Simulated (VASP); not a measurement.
System: Li, space group R-3m (No. 166).

Structure:
```
Li
1.0
     1.55050    0.89518    7.58830
    -1.55050    0.89518    7.58830
     0.00000   -1.79036    7.58830
Li
3
Direct
  0.77800 0.77800 0.77800
  0.22200 0.22200 0.22200
  0.00000 0.00000 0.00000
```

How it was computed, with VASP 6.6.1: plane-wave DFT, no spin polarisation; energies at scaled volumes of the given cell, shape and fractions fixed, counted from the fit's minimum, third-order Birch-Murnaghan fit. Level: PBE.

k mesh 10×10×10; occupations Fermi–Dirac; smearing width 0.05 eV; potentials VASP PAW PBE potentials, recommended; wave cutoff 520 eV.

What does the calculation give for the energy against volume? The volume takes the values 19.80, 20.22, 20.64, 21.06, 21.49, 21.91, 22.33 Å³/atom.

A third-order Birch–Murnaghan fit gives V0 = 20.30 Å³/atom, B0 = 13.7 GPa and B′ = 3.1. The energy is 0.55 meV/atom at volume 19.80 Å³/atom and 7.58 meV/atom at 22.33 Å³/atom; the lowest computed point is at volume 20.22 Å³/atom (0.02 meV/atom).

| volume (Å³/atom) | energy (meV/atom) |
| --- | --- |
| 19.80 | 0.55 |
| 20.22 | 0.02 |
| 20.64 | 0.23 |
| 21.06 | 1.16 |
| 21.49 | 2.73 |
| 21.91 | 4.88 |
| 22.33 | 7.58 |

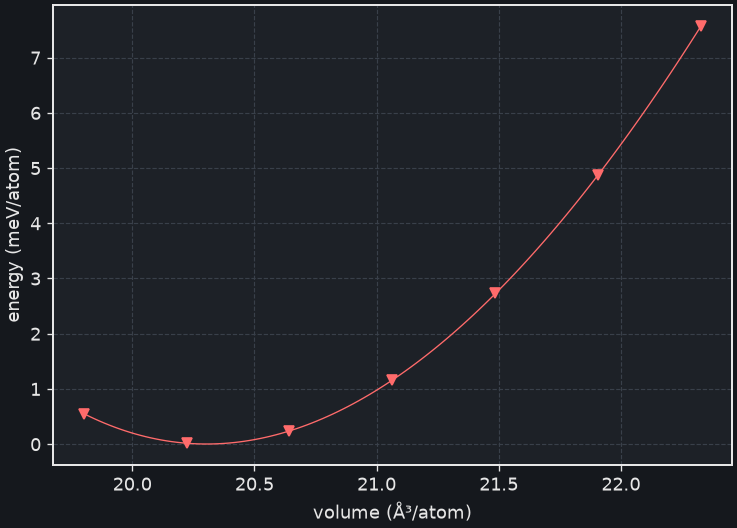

Keep in mind: the atomic fractions, and in a volume scan the shape, are frozen while scaling, which makes layered, chain and framework solids too stiff.

Wall-clock times with 3 atoms in the input: PBE single point, 5.9 min; PBE equation of state (7 runs), 4.4 to 43 min each. They ran on one MPI rank of Intel Xeon Platinum 8488C (Sapphire Rapids). Launch command: `mpirun -np 1 vasp_std > vasp.out`. The times give a sense of scale, and aren't a controlled comparison. The hosts were shared with other jobs, which can slow a run.
